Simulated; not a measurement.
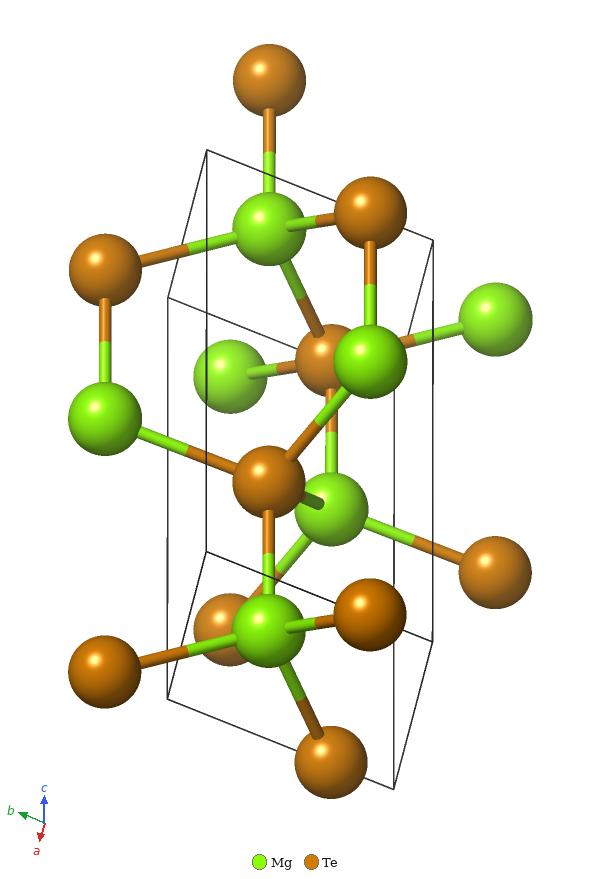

View from a general direction, drawn as a ball-and-stick model. Lines trace the edges of the unit cell. Bonds that leave the box are completed with the atoms at their other ends.

Unit-cell dimensions: a = 4.54 Å, b = 4.56 Å, c = 7.40 Å, α = 90.21°, β = 90.57°, γ = 120.43°.

The composition is MgTe.

Describe the environment of the Mg atoms.

Each Mg has four Te in a tetrahedral arrangement at about 2.7 to 2.8 Å.

What surrounds each Te atom?

Four Mg in a tetrahedral arrangement at about 2.7 to 2.8 Å.

What kind of network do the bonds form?

The bonds build a three-dimensional framework.

If the small displacements are ignored, what structure is it?

It is a distorted form of a primitive hexagonal structure, space group P6_3mc (No. 186) within 0.25 Å: wurtzite.

Origin of the cell: a structure as deposited in the Crystallography Open Database. The cell was then strained or its atoms displaced on purpose. It was run through an electronic-structure code as a DFT input.

Time and hardware: the run behind this (4 atoms in its input) took 35 s on one thread of Intel Xeon 6975P-C (Granite Rapids), with a peak memory of 0.83 GiB. The host was shared with other jobs. The program was a development build.
